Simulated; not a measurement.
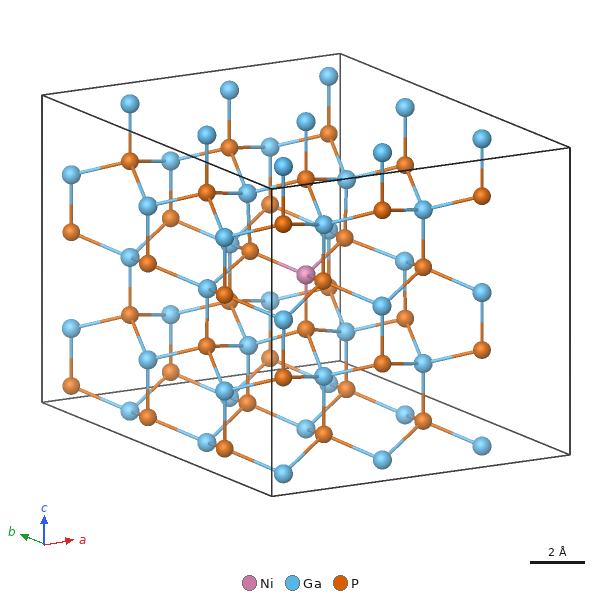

Ball-and-stick drawing of the structure, looking from a general direction. Thin lines show the supercell, with boundary atoms drawn in all their periodic places. The host is GaP, in a cell of 72 sites, and the cell is neutral.

Which defect is modelled here, and what are its neighbours?

Answer. Nickel on a gallium site (a substitutional impurity). It is bonded to four P in a tetrahedral arrangement at about 2.3 Å.

Computed with DFT PBE, scalar-relativistic, plane waves, PAW. Settings: plane-wave cutoff 420 eV, a 1×1×1 sampling of the Brillouin zone, Gaussian smearing of 0.01 eV, collinear spins.

Is there a net moment in the defective cell?

Answer. Yes, 3.0 μB in the cell.

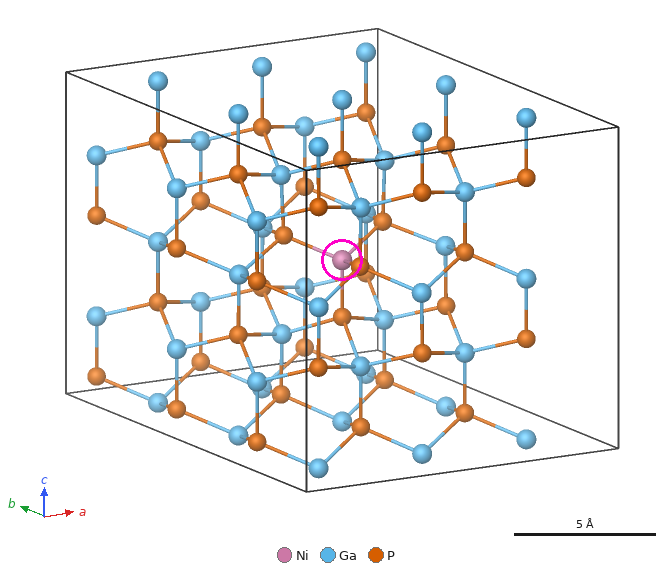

The same cell with a ring at the defect's site.

The atoms were relaxed in the host's cell with DFT PBE, scalar-relativistic, plane waves, PAW.

The PBE relaxation behind this (72 atoms in its input) took 1.8 min (wall time) on 4 threads of Arm Neoverse V1, with a peak memory of 3.4 GiB. The machine was shared, so the time is rough. The program was a development build.
